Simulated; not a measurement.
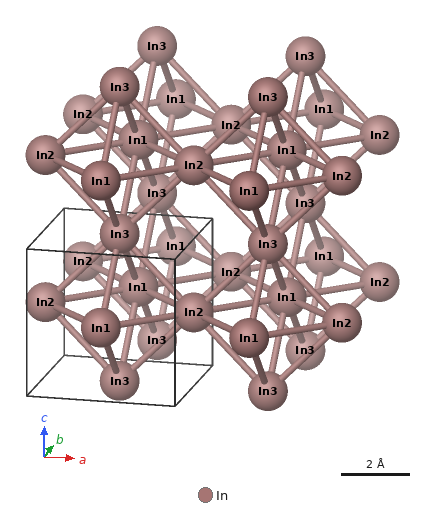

Starting structure of solid In (set up in Pm-3m). A ball-and-stick model of the cell of the calculation, repeated 2 × 2 × 2 with one cell outlined, seen slightly off an axis.

Case: 2 of 2 Na taken out, relaxed.

Level of theory: DFT PBE, scalar-relativistic, plane waves, PAW.

The input:
```yaml
crystal:
  lattice:
    - [4.5276351539, 0.0, 0.0]
    - [0.0, 4.5276351539, 0.0]
    - [0.0, 0.0, 4.5276351539]
  atoms:
    - { symbol: In, position: [0.5, 0.0, 0.5] }
    - { symbol: In, position: [0.0, 0.5, 0.5] }
    - { symbol: In, position: [0.5, 0.5, 0.0] }
basis:
  ecutwfc: 420
kpoints:
  mp_grid: { grid: [8, 8, 8] }
hamiltonian:
  xc: pbe
scf:
  occupations: { method: gaussian, width: 0.1 }
output:
  forces: true
  stress: true
  eigenvalues: true
relax:
  adjacent_minimum: "off"
  f_tol: 0.025
  max_steps: 70
  cell: { stress_tol: 0.12 }
```

Run as
```bash
dft run input.yaml --threads 2 --pin off --max-ram 5120MiB --backend cpu --events-out ev --progress --plain --runs-dir out
```

> Where does the relaxation end?

After 1 accepted move (2 points after the start) the energy has fallen by 0.8 meV per atom. All forces vanish by symmetry, so only the cell relaxes. Pressure: −0.50 GPa at the start and −0.09 GPa at the end. At 1 point the geometry stayed and the basis and grid were re-selected for the new cell (energy shift of 0.1 meV per atom at most each time). The atoms keep their places relative to the cell (all moves are under 0.005 Å). The volume changes by −1.5 %, with a = b = c 4.528 → 4.505 Å (−0.5 %). Some distances before and after: In1–In2 3.202 → 3.186 Å. The space group stays Pm-3m (No. 221). The run took 5.4 s on 2 threads of Arm Neoverse V2 (shared host), peak memory 0.38 GiB.

Step by step:

| step | E − E(0), meV/atom | pressure, GPa | volume, Å³/atom | note |
| --- | --- | --- | --- | --- |
| 0 | 0.00 | -0.50 | 30.938 |  |
| 1 | -0.95 | -0.09 | 30.481 |  |
| 2 | -0.85 | -0.09 | 30.481 | same geometry, new basis |
